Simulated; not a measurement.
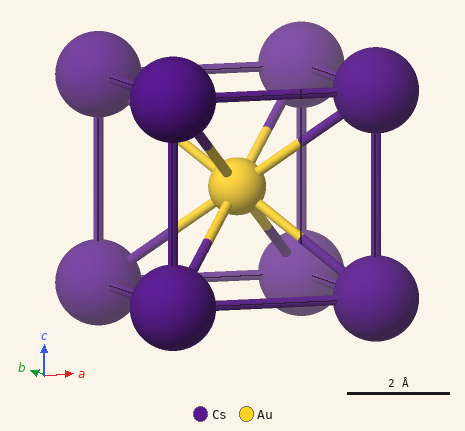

Drawn in the ball-and-stick manner and seen slightly off an axis. Lines trace the edges of the conventional unit cell.

CsAu, space group P4/mmm (No. 123), a = 4.277 Å, b = 4.277 Å, c = 4.150 Å, α = 90.00°, β = 90.00°, γ = 90.00°. The structure was taken from a structure listed in the Materials Project. The cell was then strained or its atoms displaced on purpose. It was run through an electronic-structure code as a DFT input.

This one geometry was computed with an electronic-structure code (DFT, plane waves, PAW) at three levels of theory: HSE06, r2SCAN and PBE. It was relaxed with r2SCAN and then strained.

### How does the band gap change with the level of theory?

PBE: a gap of 0.92 eV, indirect; HSE06: a gap of 1.11 eV, indirect; r2SCAN: a gap of 1.26 eV, indirect.

### Collect the results in a table.

| level | cutoff (eV) | k-mesh of the run's cell | gap (eV) | pressure (GPa) |
| --- | --- | --- | --- | --- |
| HSE06 | 420 | 4×4×4 | 1.11 | 1.4 |
| r2SCAN | 500 | 6×6×6 | 1.26 | 0.4 |
| PBE | 420 | 6×6×6 | 0.92 | 1.3 |

Gaps are taken on the k-mesh, the band path or extra points of each run.

Wall times with 2 atoms in the input: PBE single point, 1.1 s; r2SCAN single point, 3 s; HSE06 single point, 23 s. They ran on 4 threads of Arm Neoverse V1. The times give a sense of scale, and aren't a controlled comparison. The hosts were shared with other jobs. The program was a development build.
